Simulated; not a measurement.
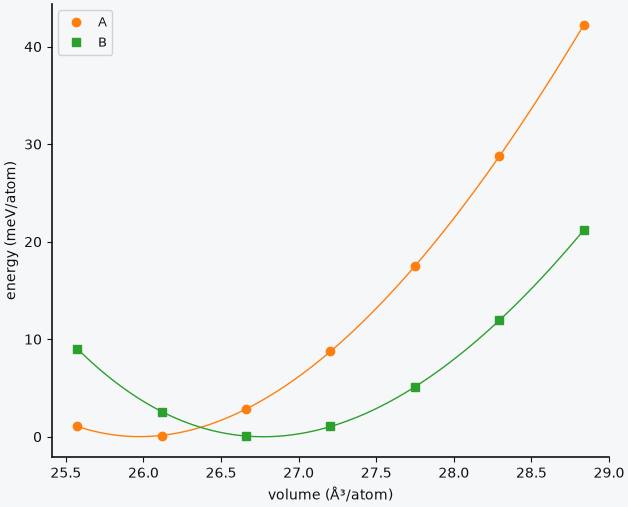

The figure compares two calculations of the energy against volume, each curve from its own zero. The first is for Sn, space group Im-3m (No. 229).

The cell holds 1 atom.

Method: plane-wave DFT, no spin polarisation; energies at scaled volumes of the given cell, shape and fractions fixed, counted from the fit's minimum, third-order Birch-Murnaghan fit. Level: PBEsol.

```json
{"setting": "k mesh", "value": "10×10×10"}
{"setting": "occupations", "value": "Fermi–Dirac"}
{"setting": "smearing width", "value": "0.05 eV"}
{"setting": "potentials", "value": "built-in PAW"}
{"setting": "wave cutoff", "value": "420 eV"}
{"setting": "density cutoff", "value": "1680 eV"}
```

In the second, the level changes from PBEsol to r2SCAN. The second calculation uses wave cutoff 500.0 eV.

### Which of A and B is the second calculation, and what did the change do?

B. The equilibrium volume rises from 25.98 to 26.77 Å³/atom (+3.0 %) and the bulk modulus falls from 52.6 to 49.3 GPa (−6.3 %).

V0 and the bulk modulus come from third-order Birch–Murnaghan fits.

Wall time of the runs: PBEsol single point (7 runs), 3.4 to 6.5 s each; r2SCAN single point (7 runs), 7.4 to 11 s each; PBEsol equation of state, 34 s; r2SCAN equation of state, 61 s. They ran on 2 threads of Intel Xeon at 2.5 GHz (Skylake/Cascade Lake). Each time covers all that its run computed. The hosts were shared, and the program was a development build.
